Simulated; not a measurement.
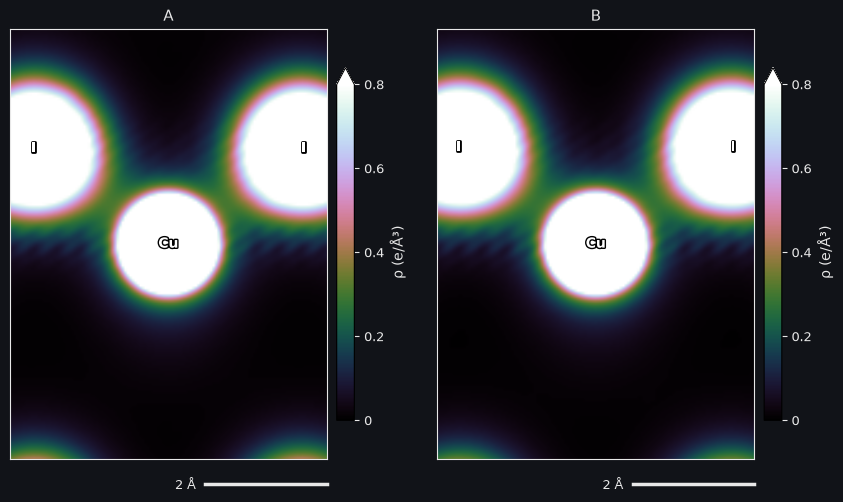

CuI. The valence pseudo-density of two cells that differ in size, on the (11̄0) plane of each (indices in the axes of the calculation cell), at one length scale and on one colour scale: B has 32.5 Å³ an atom and A 31.0.

Theory: DFT PBE, scalar-relativistic, plane waves, PAW.

The density is the valence pseudo-density of a PAW calculation; it isn't the true density close to the nuclei.

The larger cell:

```cif
data_structure
_symmetry_space_group_name_H-M 'P 1'
_symmetry_Int_Tables_number 1
_cell_length_a 4.5126
_cell_length_b 4.5126
_cell_length_c 4.5126
_cell_angle_alpha 60.000
_cell_angle_beta 60.000
_cell_angle_gamma 60.000
_cell_volume 64.98
loop_
_atom_site_label
_atom_site_type_symbol
_atom_site_fract_x
_atom_site_fract_y
_atom_site_fract_z
_atom_site_occupancy
Cu1 Cu 0.75000 0.75000 0.75000 1
I1 I 0.00000 0.00000 0.00000 1
```

The smaller cell: a = 4.441 Å, b = 4.441 Å, c = 4.441 Å, α = 60.00°, β = 60.00°, γ = 60.00°.

What does the compression do to the bonding and the properties?

Answer. From the larger cell to the smaller, the shortest Cu–I contact goes from 2.76 to 2.72 Å, and the density at its midpoint from 0.33 to 0.35 e/Å³; the pressure goes from −3.9 to −2.9 GPa; the Kohn–Sham gap goes from 0.78 eV to 0.88 eV.

Of two timed runs behind this (PBE single point; inputs of 2 atoms), the shorter took 7.3 s of wall time and the longer 7.7 s, on one thread of Arm Neoverse V1. Launch command: `dft run input.yaml --threads 1 --pin off --max-ram 2048MiB --backend cpu --events-out ev --progress --plain --runs-dir out`. The hosts were shared, so the times are rough. The program was a development build.
